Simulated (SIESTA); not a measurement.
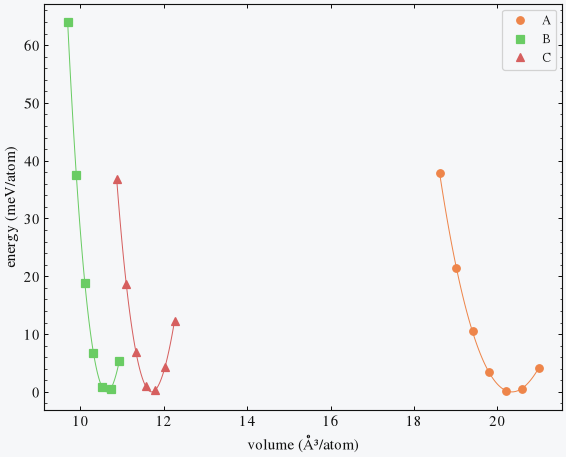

Plotted: energy against volume, with one curve for each compound, for GaN, SiC and ZnS (all in space group P6_3mc (No. 186)). The labels are replaced by letters.

Computed with SIESTA 5.4.2: DFT in numerical atomic orbitals with pseudopotentials, no spin polarisation; energies at scaled volumes of the given cell, shape and fractions fixed, counted from the fit's minimum, third-order Birch-Murnaghan fit. Level: PBE.

- occupations: Fermi–Dirac
- smearing width: 0.05 eV
- potentials: PseudoDojo 0.4 standard, converted to PSML, two zetas on semicore shells

**Which letter stands for which compound?**

A: ZnS; B: SiC; C: GaN.

Limits of the calculation: mulliken charges mean little with such far-reaching orbitals; short basis over semicore shells (ZnS); valence orbitals made in semicore potential (ZnS); the atomic fractions, and in a volume scan the shape, are frozen while scaling, which makes layered, chain and framework solids too stiff.

Run times: 3 timed runs behind this (PBE equation of state; inputs of 8 atoms) needed 9.2 to 52 min of wall time each, on one thread of various AMD EPYC and Arm Neoverse processors. The hosts were shared, so the times are rough.
